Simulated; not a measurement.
The input:

```
crystal:
  lattice:
    - [0.0, 2.7362727707, 2.7362727707]
    - [2.7362727707, 0.0, 2.7362727707]
    - [2.7362727707, 2.7362727707, 0.0]
  atoms:
    - { symbol: Mg, position: [0.0, 0.0, 0.0] }
    - { symbol: Se, position: [0.5, 0.5, 0.5] }
kpoints:
  mp_grid: { grid: [8, 8, 8] }
  band_path:
    path:
      - [0.0, 0.0, 0.0]
      - [0.5, 0.0, 0.5]
      - [0.625, 0.25, 0.625]
      - [0.375, 0.375, 0.75]
      - [0.5, 0.5, 0.5]
      - [0.5, 0.25, 0.75]
      - [0.0, 0.5, 0.5]
    npoints: 1
hamiltonian:
  xc: r2scan
scf:
  occupations: { method: fixed }
  n_extra_bands: 4
output:
  forces: true
  stress: true
  eigenvalues: true
  write_density: true
  write_potential: true
  elf: true
  volumetric_format: npy
```

Run as:
```bash
dft run input.yaml --threads 2 --pin off --max-ram 29491MiB --backend cpu --events-out ev --progress --plain --runs-dir out
```

What does the calculation give for the electronic structure?

There is a gap; over the k points computed it is 2.48 eV (indirect; the smallest direct gap is 3.44 eV). The upper group of valence states starts about 4.9 eV under the valence-band top, with a gap beneath it; it holds about 6 electrons a cell.

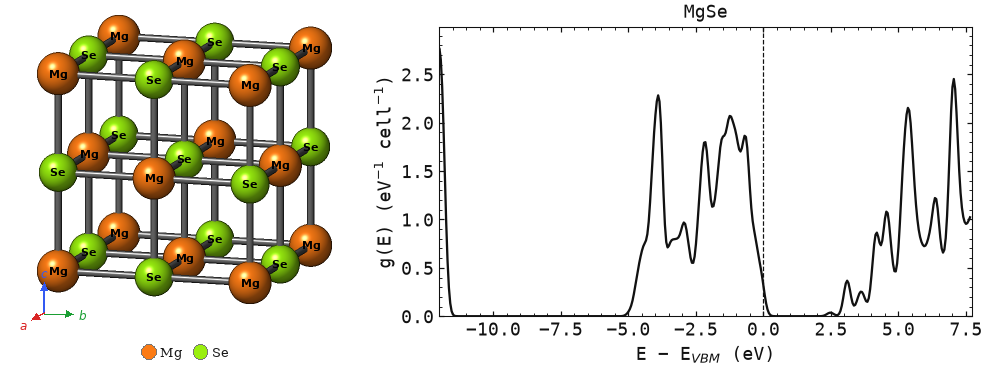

Density of states, beside the structure. Energies are counted from the top of the valence band. The curve is built from the levels of the k mesh with Gaussians 0.3 eV wide, which also blur the band edges.

Run time: the r2SCAN single point behind this (2 atoms in its input) took 1.9 s (wall time) on 2 threads of AMD EPYC 7R13 (Zen 3), with a peak memory of 0.56 GiB. The host was shared, and the program was a development build.
